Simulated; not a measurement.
## Run report: Cu$_{2}$O, band-structure calculation (part 1 of 2)

System: Cu$_{2}$O (6 atoms in the cell).
Method: DFT, HSE06, plane waves, PAW, no spin polarisation (unnamed code).

The structure derives from an entry of the Crystallography Open Database. The geometry comes from this level: r2SCAN. Figures and captions count atoms from 1; the log counts them from 0 in places.

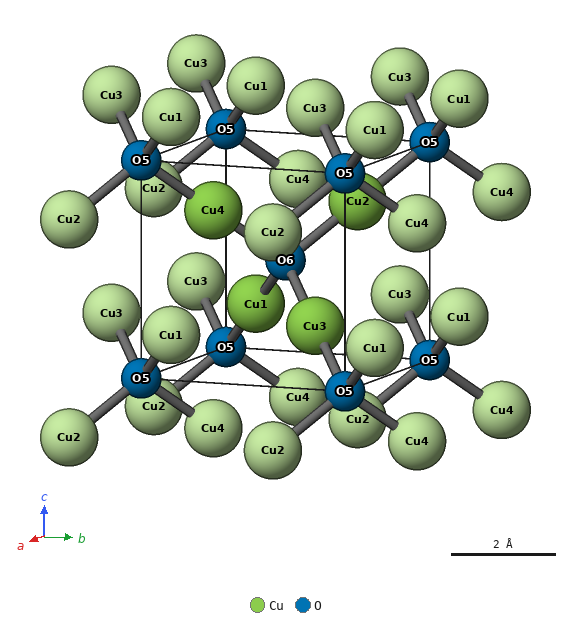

**Figure 1.** The structure as given in the input (ball-and-stick view of the cell of the calculation, seen slightly off an axis; neighbours outside the cell are drawn fainter; atoms are numbered from 1 in the order of the input). Near neighbours in the crystal (not all of them lie inside the picture): Cu has 2 O at 1.84 Å; O has 4 Cu at 1.84 Å.

Input file:
```yaml
crystal:
  lattice:
    - [4.2460804562, 0.0, 0.0]
    - [0.0, 4.2460804562, 0.0]
    - [0.0, 0.0, 4.2460804562]
  atoms:
    - { symbol: Cu, position: [0.25, 0.25, 0.25] }
    - { symbol: Cu, position: [0.25, 0.75, 0.75] }
    - { symbol: Cu, position: [0.75, 0.75, 0.25] }
    - { symbol: Cu, position: [0.75, 0.25, 0.75] }
    - { symbol: O, position: [0.0, 0.0, 0.0] }
    - { symbol: O, position: [0.5, 0.5, 0.5] }
kpoints:
  mp_grid: { grid: [4, 4, 4] }
  band_path:
    path: [[0.0, 0.0, 0.0], [0.0, 0.5, 0.0], [0.5, 0.5, 0.0], [0.5, 0.5, 0.5]]
    npoints: 1
hamiltonian:
  xc: hse06
scf:
  occupations: { method: fixed }
  n_extra_bands: 5
output:
  forces: true
  stress: true
  eigenvalues: true
  write_density: true
  write_potential: true
  elf: true
  volumetric_format: npy
```

Run on 4 threads of Arm Neoverse V2, 24 GiB of memory available, shared host.

Command:
```bash
dft run input.yaml --threads 4 --pin off --max-ram 7372MiB --backend cpu --events-out ev --progress --plain --runs-dir out
```

Log:
```
Warning: output.stress: scf.convergence.dr2_threshold = 1e-7 eV (the SCF's general default) is looser than the 6e-10 eV advised for a printed stress (1e-10 eV for each atom of the cell: 6). What an SCF threshold leaves in a stress goes as its square root, and in the free energy as the threshold itself, and one threshold admits the most on a small cell: of the crystals measured, under no hybrid functional and no lock of the moments, on runs that ended without the residual-converged pass, on stresses that held no estimate of that error, the worst erred by over 100 MPa in a component at 1e-7 eV an atom and by under 5 at 1e-10. Set scf.convergence.dr2_threshold to 6e-10 eV or tighter. The threshold is an SCF's pass mark: one that does not reach it within its budget of iterations ends unconverged, or closes short of it on a stop that the run arms, and scf.convergence.dr2_threshold's page says what that costs each kind of run
Warning: output.stress: scf.exx.energy_threshold = 1e-6 eV is looser than the 6e-8 eV advised for a stress under a hybrid functional (1e-8 eV for each atom of the cell: 6). Every SCF of the exchange loop can meet its threshold on dr2 while the loop round them stops early: no threshold on dr2 bounds what that leaves in the stress. Set scf.exx.energy_threshold to 6e-8 eV or tighter. The threshold is the loop's pass mark: a loop that does not reach it within its budget of cycles ends unconverged, and scf.exx.energy_threshold's page has the law
scf.n_extra_bands = 5 over 44 filled bands (N_el = 88.0): the run solves 49 bands
Engine: dft, aarch64-unknown-linux-gnu
Pseudopotentials: kind: paw
Pseudopotential: Cu, paw, valence charge 19, recommended cutoff 420 eV (normal), Cu.paw
Pseudopotential: O, paw, valence charge 6, recommended cutoff 420 eV (normal), O.paw
Functional definition: HSE06
  parameter a = 0.25
  parameter omega = 0.11/bohr
  exchange = pbe_x - a*pbe_x_sr(omega) + a*exact_x_sr(omega)
  correlation = pbe_c
davidson cushion auto → on  (no smearing: the cushion is to keep the highest requested band from converging to the state above it; pin scf.eigensolver.cushion to override)
Crystal: 6 atoms, lattice volume = 76.553 Å³
Basis set: ecut = 420 eV, 1503 PW (Γ), exchange–correlation on 60×60×60 points (8 copies of the dense FFT grid, shifted against one another)
Bands: 49, of which v1, the nominal top of the filled ones, is band 44 counted from 1 (43 counted from 0)
Symmetry: 48 space group operations
Space group: Pn-3m (ITA 224), of the structure as read, at distance tolerance 4.2e-5 Å
k-points: 10 of 64
Non-local potential: Cu, projectors of the file, l = 0: 3, l = 1: 2, l = 2: 3, l = 3: 1
Non-local potential: O, projectors of the file, l = 0: 2, l = 1: 2, l = 2: 1
PAW form: soft (Blöchl's): semilocal exchange-correlation on the pseudo side does not see the compensation charge
PAW frozen core: Cu, regenerated for the run's functional, and the local potential with it (the file was generated under x = pbe(κ = 0.804, μ = 0.2195149727645171), c = pbe(β = 0.06672455060314922))
PAW frozen core: O, regenerated for the run's functional, and the local potential with it (the file was generated under x = pbe(κ = 0.804, μ = 0.2195149727645171), c = pbe(β = 0.06672455060314922))
PAW one-centre angular grid: Cu, 590 points (default); XC on 64 Gauss nodes
PAW one-centre angular grid: O, 110 points (default); XC on 96 Gauss nodes
Initial density: superposition of atomic densities (neutral atoms: chi_scale 0, normalization atom), corrected by the library's trained network
Initial wavefunctions: pseudopotential atomic-orbital guess
Functional: x = pbe(κ = 0.804, μ = 0.2195149727645171), c = pbe(β = 0.06672455060314922), warm-up for x = pbe(κ = 0.804, μ = 0.2195149727645171) + 0.25 (exact − pbe) at short range (hse, ω = 0.20786987370883472 Å⁻¹), c = pbe(β = 0.06672455060314922); HSE06 as pw.x's `hse` composes it (authors' and Libxc's form: `xc: wpbeh`)
SCF iter   1: F=—  HF=-27632.946481 eV  |F-HF|=—  |Δ(HF+E_count)|=         —  Δρ=1.82e-3  dr2=1.28e-3  ethr=1.77e-3  ⟨swp⟩=7.7  Hψ=2142  notcnv=0
preconditioner: auto → none  [insulator: Δε(μ)=0.558 eV  Ē_g=7.948 eV  n_scr=26 (ndim 8)  ℏωp=31.8 eV  f_vac=0.020]
SCF iter   2: F=—  HF=-27632.949072 eV  |F-HF|=—  |Δ(HF+E_count)|=   2.59e-3  Δρ=1.49e-3  dr2=9.74e-4  ethr=1.46e-6  ⟨swp⟩=4.9  Hψ=1932  notcnv=0
SCF iter   3: F=—  HF=-27632.948969 eV  |F-HF|=—  |Δ(HF+E_count)|=   1.03e-4  Δρ=6.78e-4  dr2=1.34e-4  ethr=1.11e-6  ⟨swp⟩=3.0  Hψ=1281  notcnv=0
iter 4 solved again at ethr=1.19e-8 eV; its pass at ethr=1.52e-7 eV (dr2=1.05e-5 eV) is discarded
SCF iter   4: F=-27632.949125 eV  HF=-27632.949073 eV  |F-HF|=5.18e-5  |Δ(HF+E_count)|=   1.04e-4  Δρ=2.35e-4  dr2=1.05e-5  ethr=1.19e-8  ⟨swp⟩=2.6  Hψ=2395  notcnv=0
SCF 1 stopped early in 4 iterations: F = -27632.949125 eV  dr2 = 1.05e-5
  greatest PAW one-centre occupation: 1.000 electrons in one spin orbital (limit 2), on the Cu atom at site 0 (counted from 0), in its partial waves of l = 0
Initial density: handed on by an earlier stage of this run
Initial wavefunctions: those handed on with the density
Functional: x = pbe(κ = 0.804, μ = 0.2195149727645171) + 0.25 (exact − pbe) at short range (hse, ω = 0.20786987370883472 Å⁻¹), c = pbe(β = 0.06672455060314922); HSE06 as pw.x's `hse` composes it (authors' and Libxc's form: `xc: wpbeh`)
Exchange kernel: α = 0.2500, screened, ω = 0.2079 Å⁻¹, Wigner–Seitz truncation, v(0) = 1039.3651 eV·Å³, q-mesh 4×4×4, nearest image of the exchange supercell L = 16.98 Å, pair-density grid 24×24×24, without the augmentation charges, whose exchange is taken in its separable form by FFT convolution over the k-point mesh (sized by the pseudopotential files, 30×30×30 at the most), smooth part of the exact exchange by density-matrix convolution
Frozen-core exchange: fock
SCF iter   1: F=—  HF=-27629.271855 eV  |F-HF|=—  |Δ(HF+E_count)|=         —  Δρ=5.55e-2  dr2=1.63e0  ethr=1.20e-7  ⟨swp⟩=7.0  Hψ=2873  notcnv=0
preconditioner: auto → none  [insulator: Δε(μ)=1.995 eV  Ē_g=10.427 eV  n_scr=26 (ndim 8)  ℏωp=31.8 eV  f_vac=0.020]
SCF iter   2: F=—  HF=-27629.310365 eV  |F-HF|=—  |Δ(HF+E_count)|=   3.85e-2  Δρ=5.03e-2  dr2=1.23e0  ethr=1.20e-7  ⟨swp⟩=6.2  Hψ=2643  notcnv=0
SCF iter   3: F=—  HF=-27628.946353 eV  |F-HF|=—  |Δ(HF+E_count)|=   3.64e-1  Δρ=9.53e-3  dr2=5.77e-2  ethr=1.20e-7  ⟨swp⟩=5.8  Hψ=2410  notcnv=0
SCF iter   4: F=—  HF=-27629.006679 eV  |F-HF|=—  |Δ(HF+E_count)|=   6.03e-2  Δρ=8.02e-3  dr2=3.96e-2  ethr=1.20e-7  ⟨swp⟩=4.8  Hψ=2032  notcnv=0
SCF iter   5: F=—  HF=-27628.998002 eV  |F-HF|=—  |Δ(HF+E_count)|=   8.68e-3  Δρ=7.66e-4  dr2=5.69e-4  ethr=1.20e-7  ⟨swp⟩=4.2  Hψ=2023  notcnv=0
SCF iter   6: F=—  HF=-27628.999414 eV  |F-HF|=—  |Δ(HF+E_count)|=   1.41e-3  Δρ=9.50e-4  dr2=4.33e-4  ethr=1.20e-7  ⟨swp⟩=4.0  Hψ=1660  notcnv=0
SCF iter   7: F=-27628.999303 eV  HF=-27628.999309 eV  |F-HF|=6.17e-6  |Δ(HF+E_count)|=   1.05e-4  Δρ=1.98e-4  dr2=3.87e-5  ethr=1.20e-7  ⟨swp⟩=3.1  Hψ=1387  notcnv=0
SCF 2 stopped early in 7 iterations: F = -27628.999303 eV  dr2 = 3.87e-5
  greatest PAW one-centre occupation: 1.000 electrons in one spin orbital (limit 2), on the Cu atom at site 3 (counted from 0), in its partial waves of l = 0
hybrid outer 1: dexx = +7.167e-2 eV, tail = 3.91e-4 eV
Exchange kernel: α = 0.2500, screened, ω = 0.2079 Å⁻¹, Wigner–Seitz truncation, v(0) = 1039.3651 eV·Å³, q-mesh 4×4×4, nearest image of the exchange supercell L = 16.98 Å, pair-density grid 24×24×24, without the augmentation charges, whose exchange is taken in its separable form by FFT convolution over the k-point mesh (sized by the pseudopotential files, 30×30×30 at the most), smooth part of the exact exchange by density-matrix convolution
Frozen-core exchange: fock
SCF iter   1: F=—  HF=-27628.999256 eV  |F-HF|=—  |Δ(HF+E_count)|=         —  Δρ=3.64e-4  dr2=7.22e-5  ethr=2.22e-6  ⟨swp⟩=3.1  Hψ=1127  notcnv=0
preconditioner: auto → none  [insulator: Δε(μ)=2.031 eV  Ē_g=10.116 eV  n_scr=26 (ndim 8)  ℏωp=31.8 eV  f_vac=0.024]
SCF iter   2: F=—  HF=-27628.999248 eV  |F-HF|=—  |Δ(HF+E_count)|=   7.64e-6  Δρ=3.24e-5  dr2=1.24e-6  ethr=6.94e-8  ⟨swp⟩=4.0  Hψ=1492  notcnv=0
SCF iter   3: F=—  HF=-27628.999252 eV  |F-HF|=—  |Δ(HF+E_count)|=   4.05e-6  Δρ=2.13e-5  dr2=1.70e-7  ethr=4.63e-10  ⟨swp⟩=4.1  Hψ=1785  notcnv=0  defer=1
SCF iter   4: F=—  HF=-27628.999252 eV  |F-HF|=—  |Δ(HF+E_count)|=   1.46e-7  Δρ=2.57e-5  dr2=3.15e-7  ethr=1.42e-10  ⟨swp⟩=3.3  Hψ=1130  notcnv=0  defer=1
SCF iter   5: F=-27628.999252 eV  HF=-27628.999252 eV  |F-HF|=5.33e-9  |Δ(HF+E_count)|=   8.40e-8  Δρ=2.91e-6  dr2=4.94e-9  ethr=1.42e-10  ⟨swp⟩=3.0  Hψ=1299  notcnv=0
SCF 3 converged in 5 iterations: F = -27628.999252 eV  dr2 = 4.94e-9
  Residual-converged pass: ⟨swp⟩=3.0  Hψ=1212  notcnv=0  max |occ|·‖R‖ = 2.3e-6 eV (tolerance 2.4e-6 eV)  dr2=4.85e-9  dr2_onsite=2.08e-9  max |Δocc| = 0.0e0
hybrid outer 2: dexx = +5.290e-6 eV, tail = 2.73e-7 eV, Δε = 8.37e-3 eV (about 3.18e-4 eV left of the loop's levels)
Exchange kernel: α = 0.2500, screened, ω = 0.2079 Å⁻¹, Wigner–Seitz truncation, v(0) = 1039.3651 eV·Å³, q-mesh 4×4×4, nearest image of the exchange supercell L = 16.98 Å, pair-density grid 24×24×24, without the augmentation charges, whose exchange is taken in its separable form by FFT convolution over the k-point mesh (sized by the pseudopotential files, 30×30×30 at the most), smooth part of the exact exchange by density-matrix convolution
Frozen-core exchange: fock
SCF iter   1: F=—  HF=-27628.999253 eV  |F-HF|=—  |Δ(HF+E_count)|=         —  Δρ=5.37e-6  dr2=1.54e-8  ethr=1.55e-9  ⟨swp⟩=3.3  Hψ=1109  notcnv=0
preconditioner: auto → none  [insulator: Δε(μ)=2.032 eV  Ē_g=10.117 eV  n_scr=26 (ndim 8)  ℏωp=31.8 eV  f_vac=0.024]
SCF iter   2: F=-27628.999253 eV  HF=-27628.999253 eV  |F-HF|=1.31e-9  |Δ(HF+E_count)|=  9.09e-10  Δρ=1.03e-6  dr2=1.33e-9  ethr=1.54e-11  ⟨swp⟩=3.6  Hψ=1488  notcnv=0
SCF 4 converged in 2 iterations: F = -27628.999253 eV  dr2 = 1.33e-9
  Residual-converged pass: ⟨swp⟩=2.0  Hψ=1013  notcnv=0  max |occ|·‖R‖ = 2.4e-6 eV (tolerance 2.4e-6 eV)  dr2=1.32e-9  dr2_onsite=2.27e-9  max |Δocc| = 0.0e0
```

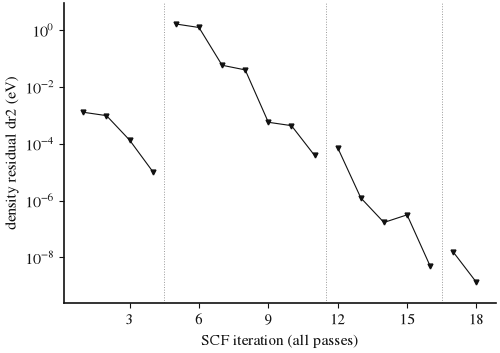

**Figure 2.** Convergence of the self-consistent field: density residual dr2 against the SCF iteration. The run starts with a semilocal functional; after that each stretch between dotted lines is one SCF of the hybrid functional between two exact rebuilds of the exchange operator by the outer loop. Early passes are stopped at a loose threshold. The passes take 4, 7, 5 and 2 iterations.

```
hybrid outer 3: dexx = +7.183e-9 eV, tail = 7.31e-9 eV, Δε = 1.88e-4 eV (about 4.39e-5 eV left of the loop's levels), ΔF = 2.31e-18 eV/Å (tail 4.96e-4)
the search or the solves at the SCF's close seem to have found levels that the self-consistency loop had missed (the run counts 1). By its estimate they hold under 1e-12 electrons; where the run keeps them, the occupations were computed again with them
NSCF: frozen V_eff on 4 k-points
hybrid SCF converged: 3 outer / 14 inner (+4 warm-up), last move |dexx| = 7.18e-9 eV, tail = 7.31e-9 eV
Stability not checked: this state was not tested for a lower state beside it, because the functional holds exact exchange (a hybrid, or Hartree-Fock), whose exchange loop this test does not read (fock_operator; see scf.lower_state_search)
Free energy (F): -27628.999253 eV
Frozen-core exchange: fock
Harris-Foulkes:  -27628.999253 eV  (|F-HF|=1.31e-9)
Internal energy: -27628.999253 eV  (E = F + TS)
E sigma→0 (E₀):  -27628.999253 eV
Fermi energy:    10.125950 eV
--- Per-component energies (eV) ---
  E_band       = -2070.091677
  E_kinetic    = 1551.121328
  E_local      = -19771.143903  (includes V_loc(G=0)·N_el)
  E_nonlocal   = 1713.170030
  E_hartree    = 8677.042917
  E_xc         = -399.016330
  E_vxc        = -508.372211  (∫ρ·V_xc dr)
  E_exx        = -475.059264  (= α·E_x^exact, valence–valence)
  E_paw        = -6633.747532  (= ΣΔE_a)
  E_vpaw       = -1458.842240  (= ΣTr[D̂ρ^β])
  E_aug_tail   = 0.005955  (compensation charges beyond the density's cutoff)
  E_ewald      = -12290.418073
  E_core_change = -0.954383  (= ΣΔE_core)
  E_smearing   = -0.000000  (= −TS)
  E_closure    = 0.000002  (closes the sum)
  Σ components = -27628.999253   (vs F -27628.999253, Δ=0.00e0)
--- Forces (eV/Å), atoms counted from 1 ---
  atom   1  Cu     0.00000000    -0.00000000     0.00000000
  atom   2  Cu     0.00000000    -0.00000000     0.00000000
  atom   3  Cu     0.00000000    -0.00000000     0.00000000
  atom   4  Cu     0.00000000    -0.00000000    -0.00000000
  atom   5  O      0.00000000     0.00000000     0.00000000
  atom   6  O      0.00000000     0.00000000     0.00000000
  max |Σ_I F_I| component: 1.16e-18 eV/Å
--- Stress (GPa, compression-positive) ---
        3.094691       0.000000       0.000000
       -0.000000       3.094691       0.000000
        0.000000       0.000000       3.094691
  P = ⅓ Tr σ = 3.0947 GPa (30.947 kbar)
--- Band table (eV; the first three rows and the last of 10) ---
  k-point 0: bands = ["-107.1040", "-107.1022", "-107.1022", "-107.1022", "-63.0602", "-63.0449", "-63.0449", "-63.0449", "-62.8694", "-62.8694", "-62.8605", "-62.8605", "-62.8605", "-62.8555", "-62.8555", "-62.8555", "-11.7236", "-10.9099", "2.3185", "2.3185", "2.3185", "5.0175", "5.1082", "5.1082", "5.1082", "6.2531", "6.2531", "6.5715", "6.5715", "6.5715", "7.2896", "7.2896", "7.5182", "7.5182", "7.5182", "7.5230", "7.5230", "7.5230", "7.8389", "7.8389", "7.8389", "10.1259", "10.1259", "10.1259", "12.1585", "12.5786", "12.5786", "20.2614", "20.2614"]
```

Run time: the HSE06 single point behind this (6 atoms in its input) took 31 s of wall time on 4 threads of Arm Neoverse V2. The machine was shared, so the time is rough. The unnamed code was a development build.
